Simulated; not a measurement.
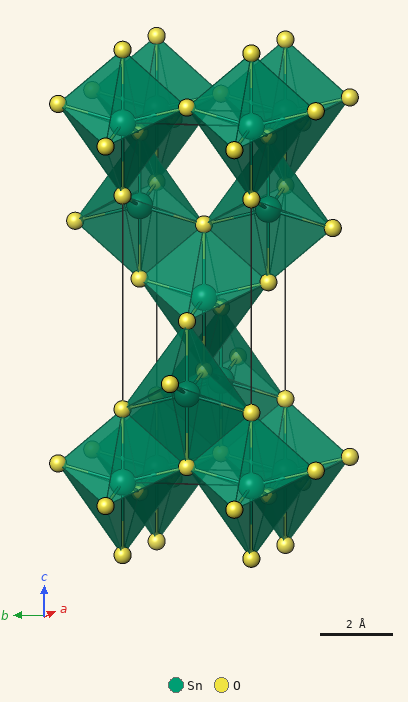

Fig. 1: The input geometry (polyhedral view of the cell 2 times as large as that of the calculation, set on its symmetry axes, seen at an oblique angle; polyhedra are completed across the faces of the cell). An atom can appear more than once, as a periodic image.

## Run report: SnO$_{2}$, geometry relaxation

SnO$_{2}$ (6 atoms in the cell), computed with DFT PBEsol, scalar-relativistic, plane waves, PAW, PAW set soft_1, no spin polarisation.

The structure derives from a Materials Project entry.

**What the program printed**
```
Warning: [file] the record states the generating functional pbe (its physics header spells it `PBE`), which answers neither for hamiltonian.xc's functional nor for the pbesol family's — results may be inconsistent (PPs are generated against a specific XC)
Warning: [file] the record states the generating functional pbe (its physics header spells it `PBE`), which answers neither for hamiltonian.xc's functional nor for the pbesol family's — results may be inconsistent (PPs are generated against a specific XC)
Warning: output.stress: scf.convergence.dr2_threshold = 1e-7 eV (the SCF's general default) is looser than the 6e-10 eV advised for a printed stress (1e-10 eV for each atom of the cell: 6). What an SCF threshold leaves in a stress goes as its square root, and in the free energy as the threshold itself, and one threshold admits the most on a small cell: of the crystals measured, under no hybrid functional and no lock of the moments, on runs that ended without the residual-converged pass, on stresses that held no estimate of that error, the worst erred by over 100 MPa in a component at 1e-7 eV an atom and by under 5 at 1e-10. Every solve of this run answers to scf.convergence.dr2_threshold, and the tensor of one is reported: a single SCF on the reported geometry and on this run's grids (its basis.xc_grid and basis.ecutrho_ratio typed), with scf.convergence.dr2_threshold at 6e-10 eV or tighter, prints it and tightens no other solve. Else set scf.convergence.dr2_threshold to 6e-10 eV or tighter. The threshold is an SCF's pass mark: one that does not reach it within its budget of iterations ends unconverged, or closes short of it on a stop that the run arms, and scf.convergence.dr2_threshold's page says what that costs each kind of run
Engine: dft, aarch64-unknown-linux-gnu
Pseudopotentials: kind: paw
Pseudopotential: Sn, paw, valence charge 14, recommended cutoff 420 eV (normal), [file]
Pseudopotential: O, paw, valence charge 6, recommended cutoff 420 eV (normal), [file]
Functional definition: PBEsol
  exchange = pbesol_x
  correlation = pbesol_c
Crystal: 6 atoms, lattice volume = 69.234 Å³
Basis set: ecut = 520 eV, 1839 PW (Γ), exchange–correlation on 90×90×90 points (8 copies of the dense FFT grid, shifted against one another)
Bands: 32, of which v1, the nominal top of the filled ones, is band 26 counted from 1 (25 counted from 0)
Symmetry: 16 space group operations
Space group: I41/amd (ITA 141), of the structure as read, at distance tolerance 4.1e-5 Å
k-points: 102 of 1000
Non-local potential: Sn, projectors of the file, l = 0: 2, l = 1: 2, l = 2: 2, l = 3: 1
Non-local potential: O, projectors of the file, l = 0: 2, l = 1: 2, l = 2: 1
PAW form: soft (Blöchl's): semilocal exchange-correlation on the pseudo side does not see the compensation charge
PAW frozen core: Sn, regenerated for the run's functional, and the local potential with it (the file was generated under x = pbe(κ = 0.804, μ = 0.2195149727645171), c = pbe(β = 0.06672455060314922))
PAW frozen core: O, regenerated for the run's functional, and the local potential with it (the file was generated under x = pbe(κ = 0.804, μ = 0.2195149727645171), c = pbe(β = 0.06672455060314922))
PAW one-centre angular grid: Sn, 590 points (default); XC on 64 Gauss nodes
PAW one-centre angular grid: O, 110 points (default); XC on 64 Gauss nodes
Initial density: superposition of atomic densities (chi_scale 0.1, normalization cell, long waves kept (reshape's long-wave potential 0.00 eV rms))
Initial wavefunctions: pseudopotential atomic-orbital guess
Functional: x = pbesol(κ = 0.804, μ = 0.12345679012345678), c = pbesol(β = 0.046)
SCF iter   1: F=—  HF=-14142.402072 eV  |F-HF|=—  |Δ(HF+E_count)|=         —  Δρ=9.04e-2  dr2=4.86e0  ethr=3.10e-3  ⟨swp⟩=6.2  Hψ=15159  notcnv=0  defer=2
preconditioner: auto → Resta (q_TF=auto, 2.601 Å⁻¹)  ε∞=3.3  [insulator: Δε(μ)=3.904 eV  Ē_g=21.173 eV  σ=0.050 eV  W_gap=1.00  n_scr=24 (ndim 8)  ℏωp=32.2 eV  f_vac=0.001  D(μ)=0.00/eV (n_scr^D=0)  ε∞_Penn≈3.3]
SCF iter   2: F=—  HF=-14141.260138 eV  |F-HF|=—  |Δ(HF+E_count)|=    1.14e0  Δρ=3.73e-2  dr2=6.20e-1  ethr=3.10e-3  ⟨swp⟩=2.8  Hψ=6604  notcnv=0  defer=166
SCF iter   3: F=—  HF=-14141.159882 eV  |F-HF|=—  |Δ(HF+E_count)|=   1.00e-1  Δρ=1.36e-2  dr2=1.17e-1  ethr=1.19e-3  ⟨swp⟩=3.0  Hψ=4894  notcnv=0  defer=166
SCF iter   4: F=—  HF=-14141.146961 eV  |F-HF|=—  |Δ(HF+E_count)|=   1.29e-2  Δρ=2.40e-3  dr2=5.59e-3  ethr=2.24e-4  ⟨swp⟩=2.9  Hψ=4916  notcnv=0  defer=166
SCF iter   5: F=—  HF=-14141.149532 eV  |F-HF|=—  |Δ(HF+E_count)|=   2.57e-3  Δρ=1.03e-3  dr2=6.78e-4  ethr=1.07e-5  ⟨swp⟩=2.8  Hψ=6022  notcnv=0  defer=166
SCF iter   6: F=—  HF=-14141.150394 eV  |F-HF|=—  |Δ(HF+E_count)|=   8.62e-4  Δρ=1.22e-4  dr2=6.41e-6  ethr=1.30e-6  ⟨swp⟩=2.0  Hψ=5004  notcnv=0  defer=166
SCF iter   7: F=-14141.150413 eV  HF=-14141.150413 eV  |F-HF|=3.98e-7  |Δ(HF+E_count)|=   1.88e-5  Δρ=1.97e-5  dr2=1.92e-7  ethr=4.81e-9  ⟨swp⟩=18.1  Hψ=34644  notcnv=0
SCF 1 converged in 7 iterations: F = -14141.150413 eV  dr2 = 1.92e-7
  Residual-converged pass: ⟨swp⟩=1.1  Hψ=3682  notcnv=0  max |occ|·‖R‖ = 7.1e-9 eV (tolerance 1.0e-8 eV)  dr2=1.92e-7  dr2_onsite=5.87e-9  max |Δocc| = 0.0e0
  greatest PAW one-centre occupation: 0.998 electrons in one spin orbital (limit 2), on the Sn atom at site 1 (counted from 0), in its partial waves of l = 2
relax step   1: F+E_penalty+E_count = -14141.15041313 eV  Δ(F+E_penalty+E_count) = +0.000e0 eV  max|allowed force component| = 7.078e-2 eV/Å  Δτ_max = 0.0000 Å  (7 SCF iters, dr2 threshold 2.50e-6 eV, accepted)
Initial density: handed on by an earlier stage of this run
Initial wavefunctions: those handed on with the density
iter 1 solved again at ethr=8.46e-8 eV; its pass at ethr=3.10e-3 eV (dr2=4.40e-5 eV) is discarded
SCF iter   1: F=—  HF=-14141.150875 eV  |F-HF|=—  |Δ(HF+E_count)|=         —  Δρ=3.09e-4  dr2=4.81e-5  ethr=8.46e-8  ⟨swp⟩=2.0  Hψ=10165  notcnv=0  defer=114
preconditioner: auto → Resta (q_TF=auto, 2.601 Å⁻¹)  ε∞=3.5  [insulator: Δε(μ)=3.214 eV  Ē_g=20.516 eV  σ=0.050 eV  W_gap=1.00  n_scr=24 (ndim 8)  ℏωp=32.2 eV  f_vac=0.101  D(μ)=0.00/eV (n_scr^D=0)  ε∞_Penn≈3.5]
SCF iter   2: F=—  HF=-14141.150863 eV  |F-HF|=—  |Δ(HF+E_count)|=   1.27e-5  Δρ=1.60e-4  dr2=1.38e-5  ethr=8.46e-8  ⟨swp⟩=2.0  Hψ=4334  notcnv=0  defer=114
SCF iter   3: F=-14141.150858 eV  HF=-14141.150858 eV  |F-HF|=1.10e-8  |Δ(HF+E_count)|=   4.27e-6  Δρ=1.73e-5  dr2=1.27e-7  ethr=6.02e-10  ⟨swp⟩=13.7  Hψ=29013  notcnv=0
SCF 2 converged in 3 iterations: F = -14141.150858 eV  dr2 = 1.27e-7
relax step   2: F+E_penalty+E_count = -14141.15085845 eV  Δ(F+E_penalty+E_count) = -4.453e-4 eV  max|allowed force component| = 2.638e-2 eV/Å  Δτ_max = 0.0023 Å  (3 SCF iters, dr2 threshold 3.13e-7 eV, accepted)
SCF iter   1: F=—  HF=-14141.150904 eV  |F-HF|=—  |Δ(HF+E_count)|=         —  Δρ=1.85e-4  dr2=1.82e-5  ethr=3.29e-7  ⟨swp⟩=2.0  Hψ=7465  notcnv=0  defer=2
preconditioner: auto → Resta (q_TF=auto, 2.601 Å⁻¹)  ε∞=3.5  [insulator: Δε(μ)=3.213 eV  Ē_g=20.516 eV  σ=0.050 eV  W_gap=1.00  n_scr=24 (ndim 8)  ℏωp=32.2 eV  f_vac=0.101  D(μ)=0.00/eV (n_scr^D=0)  ε∞_Penn≈3.5]
SCF iter   2: F=—  HF=-14141.150932 eV  |F-HF|=—  |Δ(HF+E_count)|=   2.83e-5  Δρ=9.89e-5  dr2=5.74e-6  ethr=3.51e-8  ⟨swp⟩=1.0  Hψ=4080  notcnv=0  defer=2
SCF iter   3: F=-14141.150930 eV  HF=-14141.150930 eV  |F-HF|=2.09e-8  |Δ(HF+E_count)|=   1.81e-6  Δρ=1.50e-5  dr2=9.49e-8  ethr=1.92e-10  ⟨swp⟩=12.8  Hψ=28182  notcnv=0
SCF 3 converged in 3 iterations: F = -14141.150930 eV  dr2 = 9.49e-8
relax step   3: F+E_penalty+E_count = -14141.15093039 eV  Δ(F+E_penalty+E_count) = -7.194e-5 eV  max|allowed force component| = 8.384e-6 eV/Å  Δτ_max = 0.0014 Å  (3 SCF iters, accepted)
```

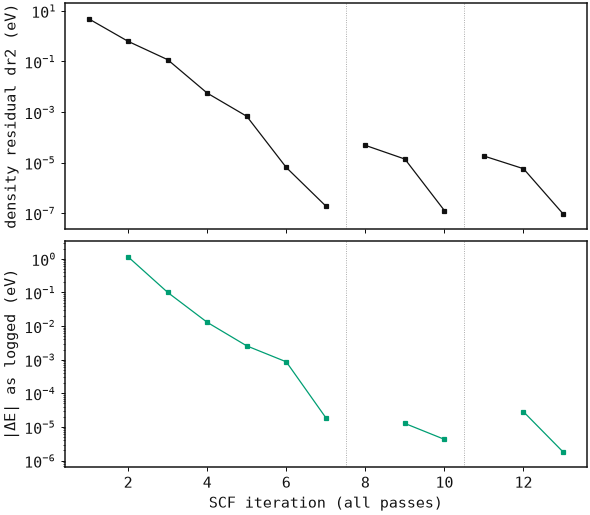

Fig. 2: Convergence of the self-consistent field: density residual dr2 and size of the energy change against the SCF iteration. The dotted lines part the SCF passes of the relaxation: geometry steps, rejected trials and re-solves on a re-selected basis. The passes take 7, 3 and 3 iterations.

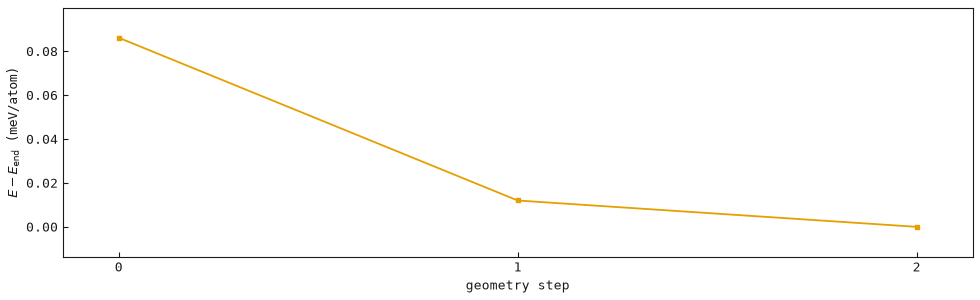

Fig. 3: Progress of the relaxation, step by step (the first geometry is step 0 here and step 1 in the log). The atoms keep their places (all moves are under 0.005 Å). The cell doesn't change. The space group stays I4_1/amd (No. 141). The energy falls by 0.1 meV per atom in 2 geometry steps. Largest force component: 0.071 eV/Å at the start, under 0.0001 eV/Å at the end. (Atoms are counted from 1 in the order of the input.)

```
SCF converged after 3 iterations
Free energy (F): -14141.150930 eV
Harris-Foulkes:  -14141.150930 eV  (|F-HF|=2.09e-8)
Internal energy: -14141.150930 eV  (E = F + TS)
E sigma→0 (E₀):  -14141.150930 eV
Fermi energy:    11.026457 eV
--- Per-component energies (eV) ---
  E_band       = -99.550319
  E_kinetic    = 1039.653793
  E_local      = -3533.753102  (includes V_loc(G=0)·N_el)
  E_nonlocal   = 512.793232
  E_hartree    = 1625.588354
  E_xc         = -535.964164
  E_vxc        = -529.530338  (∫ρ·V_xc dr)
  E_paw        = -9235.233514  (= ΣΔE_a)
  E_vpaw       = -839.904657  (= ΣTr[D̂ρ^β])
  E_aug_tail   = 0.001023  (compensation charges beyond the density's cutoff)
  E_ewald      = -4014.947381
  E_core_change = 0.710831  (= ΣΔE_core)
  E_smearing   = -0.000000  (= −TS)
  E_closure    = -0.000000  (closes the sum)
  Σ components = -14141.150930   (vs F -14141.150930, Δ=0.00e0)
--- Forces (eV/Å), atoms counted from 1 ---
  atom   1  Sn    -0.00000000     0.00000000     0.00000000
  atom   2  Sn    -0.00000000    -0.00000000     0.00000000
  atom   3  O      0.00000000     0.00000000    -0.00000838
  atom   4  O     -0.00000000     0.00000000     0.00000838
  atom   5  O      0.00000000     0.00000000     0.00000838
  atom   6  O      0.00000000    -0.00000000    -0.00000838
  max |Σ_I F_I| component: 2.60e-18 eV/Å
--- Stress (GPa, compression-positive) ---
       50.244647       0.000000       0.000000
        0.000000      50.244647      -0.000000
       -0.000000      -0.000000      33.364987
  P = ⅓ Tr σ = 44.6181 GPa (446.181 kbar)
--- Band table (eV; the first three rows and the last of 102) ---
  k-point 0: bands = ["-11.4596", "-11.2062", "-11.1938", "-10.2151", "-9.9105", "-9.8085", "-9.8085", "-9.5648", "-9.5648", "-9.5066", "-9.4458", "-5.8230", "-5.5384", "-4.5018", "4.0758", "4.0758", "4.6052", "4.7662", "5.2634", "5.2634", "7.7141", "8.4605", "8.5401", "8.5401", "8.7716", "8.7716", "12.6324", "16.7140", "19.2493", "19.4373", "19.4647", "22.2179"]
  k-point 1: bands = ["-11.3878", "-11.1680", "-11.1244", "-10.2260", "-9.8849", "-9.8164", "-9.7971", "-9.5774", "-9.5141", "-9.4771", "-9.4336", "-5.9522", "-5.5617", "-4.7863", "3.0174", "4.1742", "4.4414", "4.8481", "5.6311", "6.1904", "7.8893", "8.1175", "8.3002", "8.5915", "8.5974", "8.8565", "13.2698", "16.8095", "19.4508", "19.4756", "19.5549", "22.0318"]
  k-point 2: bands = ["-11.1791", "-11.0665", "-10.9220", "-10.3047", "-9.8412", "-9.7703", "-9.7630", "-9.6114", "-9.5328", "-9.4911", "-9.1223", "-6.3139", "-5.6550", "-5.4866", "1.8708", "3.8569", "3.9015", "5.3688", "6.7033", "7.2657", "7.3953", "7.8900", "8.1192", "8.3032", "8.7774", "9.0204", "14.6013", "17.1466", "19.4407", "19.5939", "20.1983", "20.8503"]
  k-point 101: bands = ["-11.5574", "-11.5574", "-10.5326", "-10.5326", "-9.8749", "-9.8749", "-9.4900", "-9.4900", "-9.4763", "-9.4763", "-8.5540", "-8.5540", "-4.2438", "-4.2438", "3.5778", "3.5778", "5.8243", "5.8243", "6.0811", "6.0811", "6.4761", "6.4761", "8.1116", "8.1116", "8.9228", "8.9228", "15.3991", "15.3991", "17.1157", "17.1157", "22.7660", "22.7660"]
--- Relaxed structure (3 steps of the walk, 3 accepted, 0 SCFs on fresh bases) ---
  F+E_penalty+E_count = -14141.15093039 eV   max|allowed force component| = 8.384e-6 eV/Å
  atoms:
    - { symbol: Sn, position: [0.7500000000000001, 0.24999999999999997, 0.5000000000000001] }
    - { symbol: Sn, position: [-4.3951405168541774e-37, -1.656629887121959e-36, -2.0961439388073767e-36] }
    - { symbol: O, position: [0.7967687068992825, 0.7967687068992825, 1.0886424972515732e-35] }
    - { symbol: O, position: [0.9532312931007176, 0.4532312931007177, 0.5] }
    - { symbol: O, position: [0.20323129310071755, 0.20323129310071755, -6.558902002074696e-36] }
    - { symbol: O, position: [0.5467687068992825, 0.0467687068992825, 0.5] }
```

**Trajectory as extended XYZ (Å, eV, eV/Å), 3 frames, from step=1 to step=3**
```
6
Lattice="-1.8543 1.8543 5.0336 1.8543 -1.8543 5.0336 1.8543 1.8543 -5.0336" Properties=species:S:1:pos:R:3:forces:R:3 step=1 energy=-14141.15041
Sn    0.0000    1.8543    2.5168    0.0000   0.0000   0.0000
Sn    0.0000    0.0000    0.0000    0.0000   0.0000   0.0000
O     0.0000    0.0000    8.0249    0.0000   0.0000  -0.0708
O     0.0000    1.8543    4.5591    0.0000   0.0000   0.0708
O     0.0000    0.0000    2.0423    0.0000   0.0000   0.0708
O     0.0000    1.8543    0.4745    0.0000   0.0000  -0.0708
6
Lattice="-1.8543 1.8543 5.0336 1.8543 -1.8543 5.0336 1.8543 1.8543 -5.0336" Properties=species:S:1:pos:R:3:forces:R:3 step=2 energy=-14141.15086
Sn    0.0000    1.8543    2.5168    0.0000   0.0000   0.0000
Sn    0.0000    0.0000    0.0000    0.0000   0.0000   0.0000
O     0.0000    0.0000    8.0226    0.0000   0.0000  -0.0264
O     0.0000    1.8543    4.5614    0.0000   0.0000   0.0264
O     0.0000    0.0000    2.0446    0.0000   0.0000   0.0264
O     0.0000    1.8543    0.4722    0.0000   0.0000  -0.0264
6
Lattice="-1.8543 1.8543 5.0336 1.8543 -1.8543 5.0336 1.8543 1.8543 -5.0336" Properties=species:S:1:pos:R:3:forces:R:3 step=3 energy=-14141.15093
Sn    0.0000    1.8543    2.5168    0.0000   0.0000   0.0000
Sn    0.0000    0.0000    0.0000    0.0000   0.0000   0.0000
O     0.0000    0.0000    8.0212    0.0000   0.0000   0.0000
O     0.0000    1.8543    4.5628    0.0000   0.0000   0.0000
O     0.0000    0.0000    2.0460    0.0000   0.0000   0.0000
O     0.0000    1.8543    0.4708    0.0000   0.0000   0.0000
```

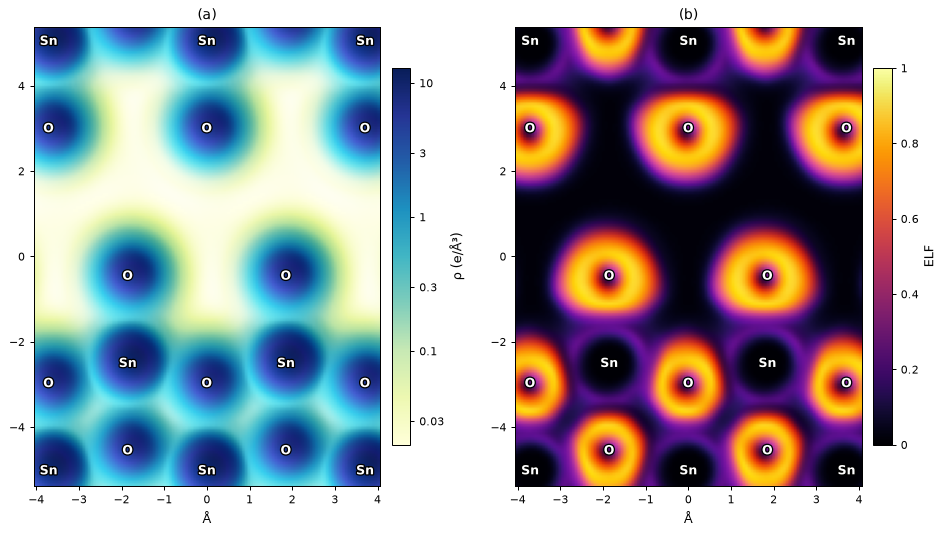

Fig. 4: (a) valence pseudo-density; (b) electron localisation function on the (010) plane of the conventional cell. Atoms in the plane: Sn and O. Sn–O (1.91 Å): ρ at the midpoint is about 0.86 e/Å³; the ELF is about 0.30 at the midpoint. Sn–O (2.05 Å): ρ at the midpoint is about 0.65 e/Å³; the ELF is about 0.25 at the midpoint. Away from the nuclei the density in this plane falls to 0.02 e/Å³ at its lowest. The plotted fields are those of the smooth pseudo-waves, so they aren't physical inside the PAW spheres.

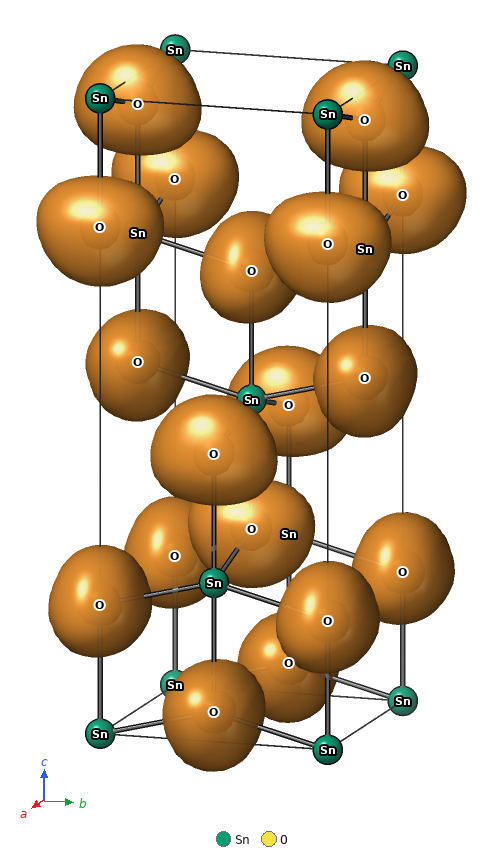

Fig. 5: Isosurface of the electron localisation function at 0.65 (orange), seen slightly off an axis. Only the valence region is drawn (cores and ρ < 0.01 e/Å³ removed). Sticks mark near contacts. The outline is the cell set on symmetry axes. Along the contacts the grid gives the following. Sn–O (1.91 Å): the ELF is about 0.30 at the midpoint. Sn–O (2.05 Å): the ELF is about 0.25 at the midpoint.

The run was set up as follows.

**The input**
```yaml
crystal:
  lattice:
    - [-1.8543421159, 1.8543421159, 5.0336116736]
    - [1.8543421159, -1.8543421159, 5.0336116736]
    - [1.8543421159, 1.8543421159, -5.0336116736]
  atoms:
    - { symbol: Sn, position: [0.75, 0.25, 0.5] }
    - { symbol: Sn, position: [0.0, 0.0, 0.0] }
    - { symbol: O, position: [0.7971321225, 0.7971321225, 0.0] }
    - { symbol: O, position: [0.9528678775, 0.4528678775, 0.5] }
    - { symbol: O, position: [0.2028678775, 0.2028678775, 0.0] }
    - { symbol: O, position: [0.5471321225, 0.0471321225, 0.5] }
basis:
  ecutwfc: 520.0
kpoints:
  mp_grid: { grid: [10, 10, 10] }
hamiltonian:
  xc: pbesol
  pseudopotentials: { kind: paw, paw: { folder: soft_1 } }
scf:
  occupations: { method: gaussian, width: 0.05 }
output:
  forces: true
  stress: true
  eigenvalues: true
  write_density: true
  write_potential: true
  elf: true
  volumetric_format: npy
relax:
  adjacent_minimum: "off"
  f_tol: 0.01
  max_steps: 30
```

Run as:
```bash
dft run input.yaml --threads 2 --pin off --max-ram 4096MiB --backend cpu --events-out ev --progress --plain --runs-dir out
```

**Key numbers**

```json
{"quantity": "outcome", "value": "converged"}
{"quantity": "space group (tolerance 0.01 Å)", "value": "I4₁/amd (141)"}
{"quantity": "electrons treated", "value": "52"}
{"quantity": "free energy", "value": "−14141.1509 eV"}
{"quantity": "Fermi energy", "value": "11.026 eV"}
{"quantity": "gap on the k-point mesh", "value": "3.21 eV"}
{"quantity": "pressure", "value": "44.62 GPa"}
{"quantity": "final volume", "value": "69.23 Å³"}
{"quantity": "largest force (length of the vector) at the end", "value": "under 0.001 eV/Å"}
{"quantity": "final cell", "value": "a = 5.676 Å, b = 5.676 Å, c = 5.676 Å, α = 141.86°, β = 141.86°, γ = 55.04°"}
{"quantity": "hardware", "value": "2 threads of Arm Neoverse N1, 98 GiB of memory available, shared host"}
{"quantity": "wall time", "value": "55 s (CPU time 1.8 min)"}
{"quantity": "peak memory", "value": "0.57 GiB"}
```

Warnings of the run: the PAW datasets were made with another functional; the SCF threshold is looser than advised for the printed stress. The cell is under a pressure of 45 GPa at this level, so it is not at its volume of zero pressure.
